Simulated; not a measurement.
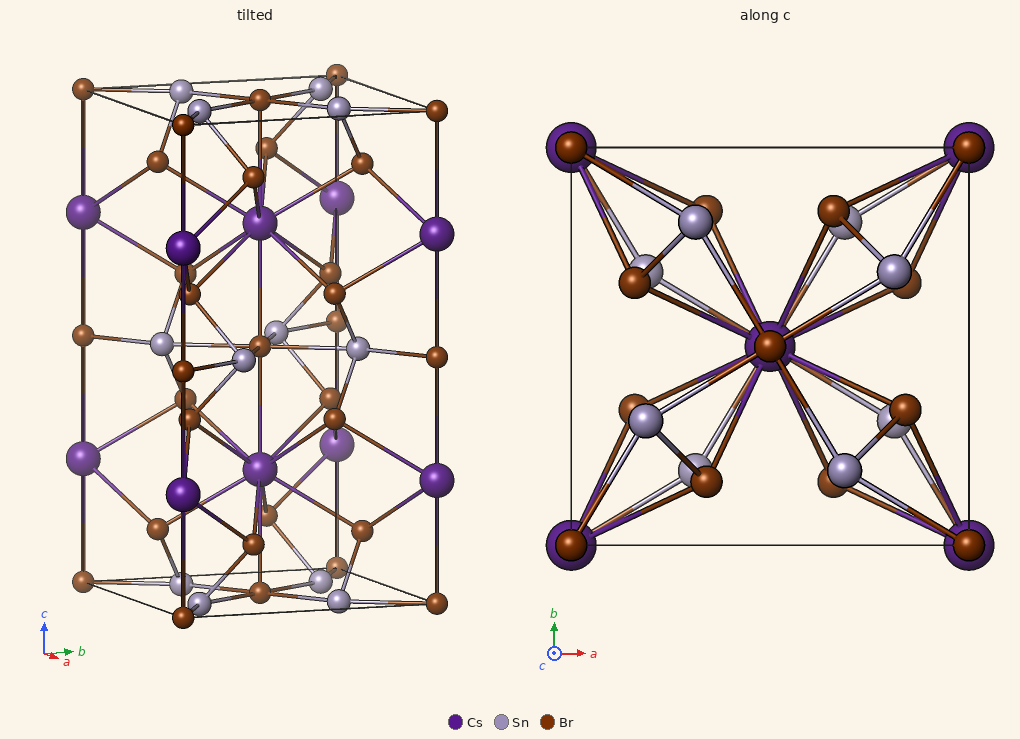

Shown here is a ball-and-stick view of the crystal, taken slightly off an axis and along the c axis. The outline marks the conventional unit cell.

CsSn2Br5, space group I4/mcm (No. 140), a = 8.575 Å, b = 8.575 Å, c = 15.653 Å, α = 90.00°, β = 90.00°, γ = 90.00°. Starting structure: a structure listed in the Materials Project. Earlier steps of the study may have refined or changed the cell and positions. The program was used for an electronic-structure calculation on it.

This one geometry was computed with an electronic-structure code (DFT, plane waves, PAW) at five levels of theory: r2SCAN, HSE06, PBE0, PBE and PBE with spin-orbit coupling. It was relaxed beforehand with r2SCAN.

Question: How does the band gap change with the level of theory?

Answer: PBE with spin-orbit coupling: a gap of 2.33 eV, indirect; PBE: a gap of 2.39 eV, indirect; r2SCAN: a gap of 2.70 eV, indirect; HSE06: a gap of 3.17 eV, indirect; PBE0: a gap of 3.84 eV, indirect.

Question: Collect the results in a table.

Answer:
| level | cutoff (eV) | k-mesh of the run's cell | gap (eV) | pressure (GPa) |
| --- | --- | --- | --- | --- |
| r2SCAN | 500 | 4×4×4 | 2.70 | 0.0 |
| HSE06 | 420 | 4×4×4 | 3.17 | 0.2 |
| PBE0 | 420 | 4×4×4 | 3.84 | 0.1 |
| PBE | 420 | 4×4×4 | 2.39 | 0.8 |
| PBE with spin-orbit coupling | 420 | 4×4×4 | 2.33 | 0.8 |

Gaps are taken on the k-mesh, the band path or extra points of each run.

Time and hardware: 5 timed runs behind this (inputs of 16 atoms) needed 11 s to 7.6 min of wall time each (median 19 s), on one NVIDIA H100 GPU, with 2 threads of AMD EPYC 7R13 (Zen 3). Of these: PBE band structure, 11 s; r2SCAN single point, 15 s; HSE06 single point, 7.2 min; PBE0 single point, 7.6 min. The times give a sense of scale, and aren't a controlled comparison. The hosts were shared with other jobs. The program was a development build.
